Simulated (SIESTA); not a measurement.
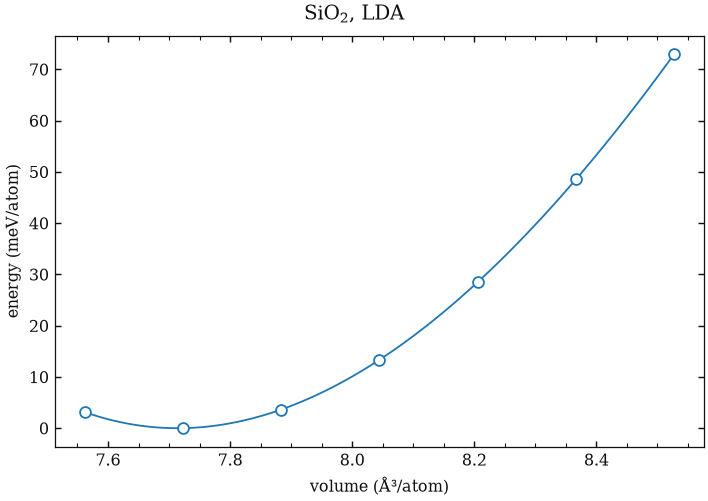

The plot gives the computed energy against volume for SiO₂, space group P4_2/mnm (No. 136).

Starting cell:
```yaml
crystal:
  lattice:
    - [4.23317, 0.00000, 0.00000]
    - [0.00000, 4.23317, 0.00000]
    - [0.00000, 0.00000, 2.69349]
  atoms:
    - { symbol: Si, position: [0.00000, 0.00000, 0.00000] }
    - { symbol: Si, position: [0.50000, 0.50000, 0.50000] }
    - { symbol: O, position: [0.80684, 0.19316, 0.50000] }
    - { symbol: O, position: [0.30684, 0.30684, 0.00000] }
    - { symbol: O, position: [0.19316, 0.80684, 0.50000] }
    - { symbol: O, position: [0.69316, 0.69316, 0.00000] }
```

Method: DFT in numerical atomic orbitals with pseudopotentials, no spin polarisation; energies at scaled volumes of the given cell, shape and fractions fixed, counted from the fit's minimum, third-order Birch-Murnaghan fit (SIESTA 5.4.2). Level: LDA.

- k mesh: 4×4×8
- occupations: Fermi–Dirac
- smearing width: 0.05 eV
- potentials: PseudoDojo 0.4 standard, converted to PSML, two zetas on semicore shells
- program settings: basis DZP, mesh cutoff 800 Ry

This calculation gives: equilibrium volume 7.71 Å³/atom and bulk modulus 325 GPa.

Now Si is replaced by Hf on all its sites, which gives HfO₂ in the same structure. The second calculation uses k mesh 4×4×6. Predict the effect.

The equilibrium volume rises from 7.71 to 12.28 Å³/atom (+59 %) and the bulk modulus falls from 325 to 240 GPa (−26 %).

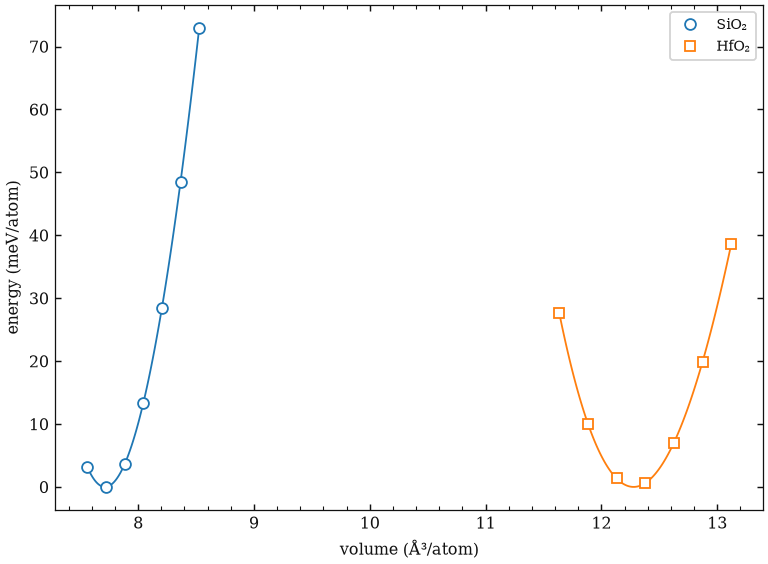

The two results together.

For SiO₂, limits of the calculation: mulliken charges mean little with such far-reaching orbitals; the atomic fractions, and in a volume scan the shape, are frozen while scaling, which makes layered, chain and framework solids too stiff.

For HfO₂, limits of the calculation: mulliken charges mean little with such far-reaching orbitals; short basis over semicore shells; the atomic fractions, and in a volume scan the shape, are frozen while scaling, which makes layered, chain and framework solids too stiff.

V0 and the bulk modulus come from third-order Birch–Murnaghan fits.

Of two timed runs behind this (LDA equation of state; inputs of 6 atoms), the shorter needed 14 min of wall time and the longer 35 min, on one thread of Arm Neoverse V1 or Intel Xeon at 2.5 GHz (Skylake/Cascade Lake). The hosts were shared, so the times are rough.
